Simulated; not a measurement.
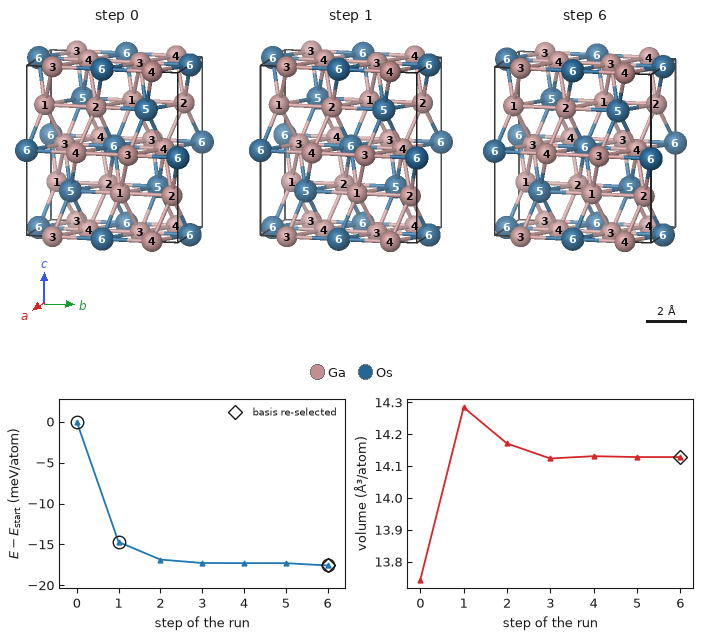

Frames of a relaxation of solid Ga2Os (a generated structure, set up in Fddd), marked on the history of the run. Style: ball-and-stick. Shown: the conventional cell (4 times the calculation's cell), slightly off an axis. Lengths and directions refer to the drawn axes.

Case: Al → Ga, Ru → Os on all its sites, cell and atoms relaxed.

Theory: DFT r2SCAN, scalar-relativistic, plane waves, PAW.

Input file:
```yaml
crystal:
  lattice:
    - [0.0, 3.9895069987, 4.3914546617]
    - [2.3533615944, 0.0, 4.3914546617]
    - [2.3533615944, 3.9895069987, 0.0]
  atoms:
    - { symbol: Ga, position: [0.0790459565, 0.4209540435, 0.0790459565] }
    - { symbol: Ga, position: [0.4209540435, 0.0790459565, 0.4209540435] }
    - { symbol: Ga, position: [0.1709540435, 0.8290459565, 0.1709540435] }
    - { symbol: Ga, position: [0.8290459565, 0.1709540435, 0.8290459565] }
    - { symbol: Os, position: [0.75, 0.75, 0.75] }
    - { symbol: Os, position: [0.5, 0.5, 0.5] }
basis:
  ecutwfc: 500
kpoints:
  mp_grid: { grid: [8, 8, 8] }
hamiltonian:
  xc: r2scan
scf:
  occupations: { method: gaussian, width: 0.02 }
output:
  forces: true
  stress: true
  eigenvalues: true
relax:
  adjacent_minimum: "off"
  f_tol: 0.01
  max_steps: 60
  cell: { stress_tol: 0.1 }
```

Command:
```bash
dft run input.yaml --threads 1 --pin off --max-ram 2560MiB --backend cpu --events-out ev --progress --plain --runs-dir out
```

Question: What happens along the run?

Answer: The energy falls by 17.6 meV per atom in 5 accepted moves (6 points after the start). The largest force component goes from 0.33 to under 0.0001 eV/Å. The pressure goes from 5.53 to 0.01 GPa. The SCF was repeated once at an unchanged geometry on a basis and grid sized afresh for the cell, which shifted the energy by 0.3 meV per atom at most. The largest moves relative to the cell, 0.030 Å, are those of Ga1, Ga2, Ga3 and Ga4. Ga3 goes along −b. Os stays in place. The volume changes by +2.8 %, with a 4.707 → 4.718 Å (+0.2 %), b 7.979 → 8.256 Å (+3.5 %), c 8.783 → 8.706 Å (−0.9 %). Among the contacts that change: Ga1–Os5 2.625 → 2.746 Å, Ga1–Ga2 2.670 → 2.725 Å, Ga1–Ga2 (another image) 2.728 → 2.763 Å, Ga1–Ga3 2.597 → 2.572 Å. The space group stays Fddd (No. 70). Cost: 5 min on 1 thread of Oxide Virtual Turin-like Processor (Zen 5), with other jobs on the host, peak memory 0.96 GiB. From step 0 to 1: volume +3.9 %, energy −14.7 meV per atom. From step 1 to 6: Ga atoms move most (0.02 Å), volume −1.1 %, energy −2.9 meV per atom.

```tsv
step	E − E(0), meV/atom	largest force component, eV/Å	pressure, GPa	volume, Å³/atom	note
0	0.00	0.3295	5.53	13.743	
1	-14.70	0.1186	-2.35	14.285	
2	-16.85	0.0554	-0.72	14.171	
3	-17.27	0.0084	0.09	14.124	
4	-17.28	0.0074	-0.05	14.131	
5	-17.29	0.0001	0.00	14.129	
6	-17.57	0.0000	0.01	14.129	same geometry, new basis
```
